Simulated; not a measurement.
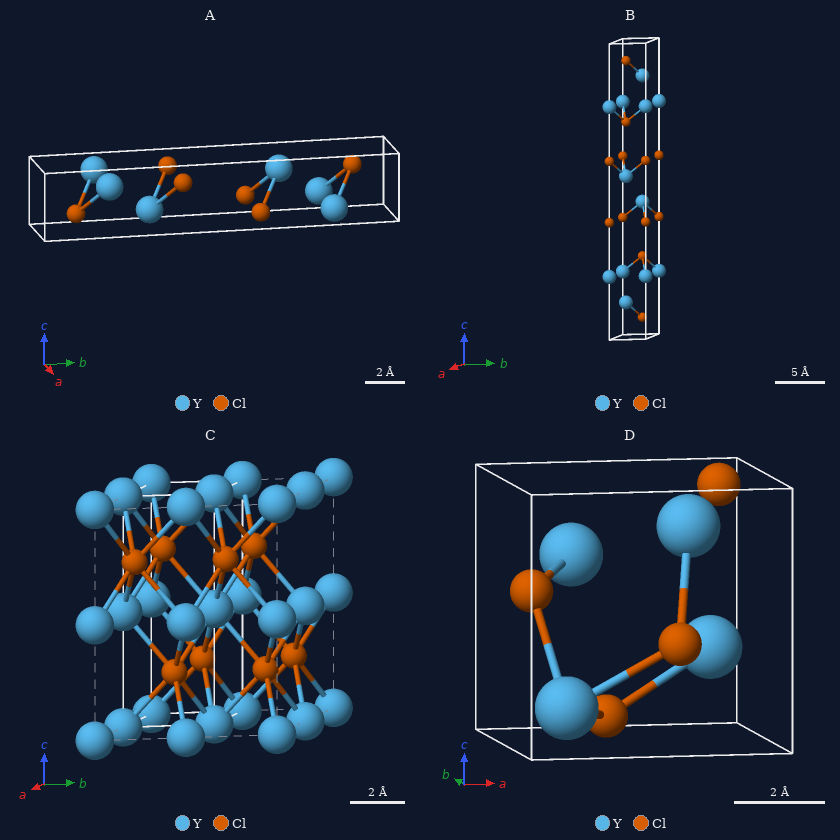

Four structures of YCl, each relaxed to rest (conventional cells in solid outline, small ones repeated, each panel with its own scale). Method: DFT PBE, scalar-relativistic, plane waves, PAW, without spin polarisation.

Question: What are the structures shown?

Answer: A: 8 atoms a cell on a base-centred orthorhombic lattice, Cmcm; B: 12 atoms a cell on a rhombohedral (trigonal R) lattice, R-3m; C: nickel arsenide (NiAs) type, P6_3/mmc; D: 8 atoms a cell on a primitive cubic lattice, P2_13.

Question: Which of these is lowest in energy, and how far above it do the others lie?

Answer: B, then A (+56 meV/atom), C (+169 meV/atom) and D (+333 meV/atom), energies at zero smearing.

Question: Collect the results in a table.

Answer:
| panel | structure | E − E(lowest) (meV/atom) | volume (Å³/atom) | gap (eV) |
| --- | --- | --- | --- | --- |
| B | R-3m | 0 | 31.0 | metal |
| A | Cmcm | 56 | 30.7 | metal |
| C | P6_3/mmc | 169 | 22.4 | metal |
| D | P2_13 | 333 | 26.5 | 0.31 |

Some of these may be structure types tried for this composition rather than known phases, and the most stable form need not be among them. Gaps are taken on the k-mesh, the band path or extra points of each run.

Time and hardware: 4 timed runs behind this (PBE cell relaxation; inputs of 4 to 8 atoms) needed 33 s to 11 min of wall time each, on one thread of Arm Neoverse V1. Launch command: `dft run input.yaml --threads 1 --pin off --max-ram 2560MiB --backend cpu --events-out ev --progress --plain --runs-dir out`. The hosts were shared with other jobs. The program was a development build.
